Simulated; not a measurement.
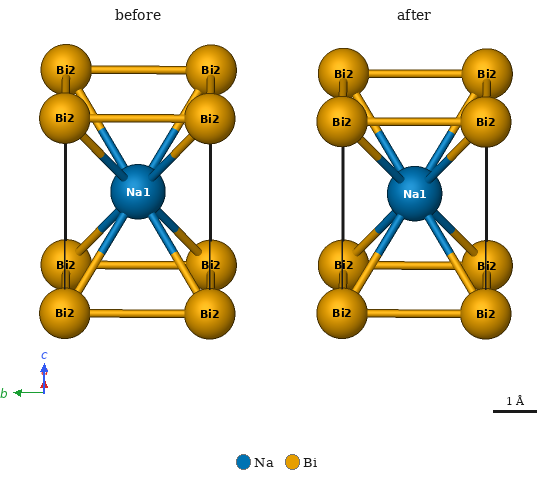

The structure of solid NaBi (set up in P4/mmm) before (left) and after (right) a relaxation, at one scale.

Style: ball-and-stick. Shown: the cell of the calculation, from a free direction.

All numbers below come from DFT PBE+D3(BJ), scalar-relativistic, plane waves, PAW.

The input:
```yaml
crystal:
  lattice:
    - [3.40520358, 0.0, 0.0]
    - [0.0, 3.40520358, 0.0]
    - [0.0, 0.0, 4.86713839]
  atoms:
    - { symbol: Na, position: [0.5, 0.5, 0.5] }
    - { symbol: Bi, position: [0.0, 0.0, 0.0] }
basis:
  ecutwfc: 420
kpoints:
  mp_grid: { grid: [16, 16, 12] }
hamiltonian:
  xc: pbe
  dispersion: d3bj
scf:
  occupations: { method: gaussian, width: 0.1 }
output:
  forces: true
  stress: true
  eigenvalues: true
relax:
  adjacent_minimum: "off"
  f_tol: 0.01
  max_steps: 80
  cell: { stress_tol: 0.05 }
```

Command:
```bash
dft run input.yaml --threads 1 --pin off --max-ram 2048MiB --backend cpu --events-out ev --progress --plain --runs-dir out
```

### What changed between the two?

The atoms keep their places relative to the cell (all moves are under 0.005 Å). Cell: a = b 3.405 → 3.375 Å (−0.9 %), c 4.867 → 4.783 Å (−1.7 %). Volume −3.5 %. Near-neighbour distances that change, for instance: Na1–Bi2 3.423 → 3.378 Å, Bi2–Bi2 3.405 → 3.375 Å, Na1–Na1 3.405 → 3.375 Å. The space group stays P4/mmm (No. 123). After 3 accepted moves (4 points after the start) the energy has fallen by 3.4 meV per atom. All forces vanish by symmetry, so only the cell relaxes. The pressure goes from −1.07 to 0.01 GPa. The SCF was repeated once at an unchanged geometry on a basis and grid sized afresh for the cell, which shifted the energy by 0.1 meV per atom at most. The run took 73 s on 1 thread of Arm Neoverse V2 (shared host), peak memory 0.52 GiB.
